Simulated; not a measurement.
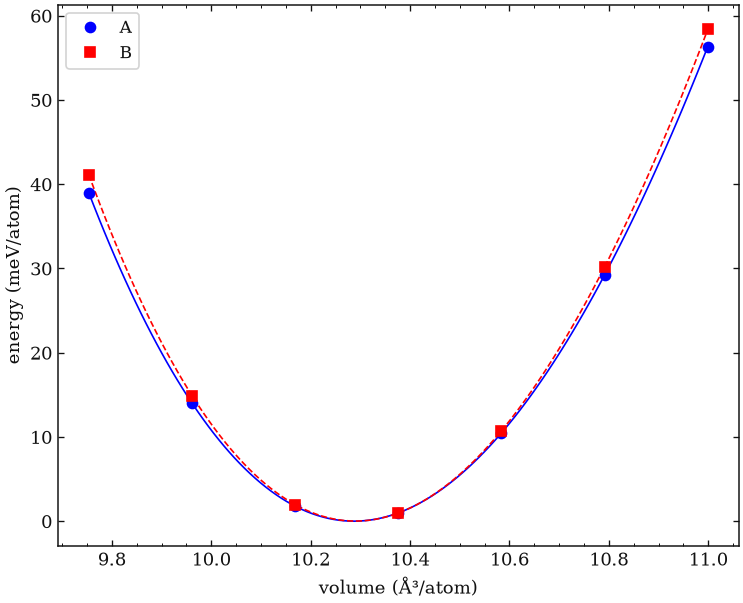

The figure compares two calculations of the energy against volume, each curve from its own zero. The first is for WC, space group P-6m2 (No. 187).

The cell holds 2 atoms.

Method: plane-wave DFT, no spin polarisation; energies at scaled volumes of the given cell, shape and fractions fixed, counted from the fit's minimum, third-order Birch-Murnaghan fit. Level: PBE0.

| setting | value |
| --- | --- |
| k mesh | 6×6×6 |
| occupations | Fermi–Dirac |
| smearing width | 0.05 eV |
| potentials | built-in PAW |
| wave cutoff | 420 eV |
| density cutoff | 1680 eV |

In the second, the level changes from PBE0 to PBEsol. The second calculation uses k mesh 10×10×9.

**Which of A and B is the second calculation, and what did the change do?**

A. The equilibrium volume hardly changes (10.29 and 10.29 Å³/atom) and the bulk modulus falls from 430 to 412 GPa (−4.2 %).

For both, limits of the calculation: the atomic fractions, and in a volume scan the shape, are frozen while scaling, which makes layered, chain and framework solids too stiff.

V0 and the bulk modulus come from third-order Birch–Murnaghan fits.

Time and hardware: 16 timed runs behind this (inputs of 2 atoms) needed 2.3 s to 2.5 min of wall time each (median 19 s), on 1 to 2 threads of AMD EPYC 7R13 (Zen 3) or Intel Xeon at 2.3 GHz, plus one NVIDIA H100 GPU for 7 of the runs. The hosts were shared, and the program was a development build.
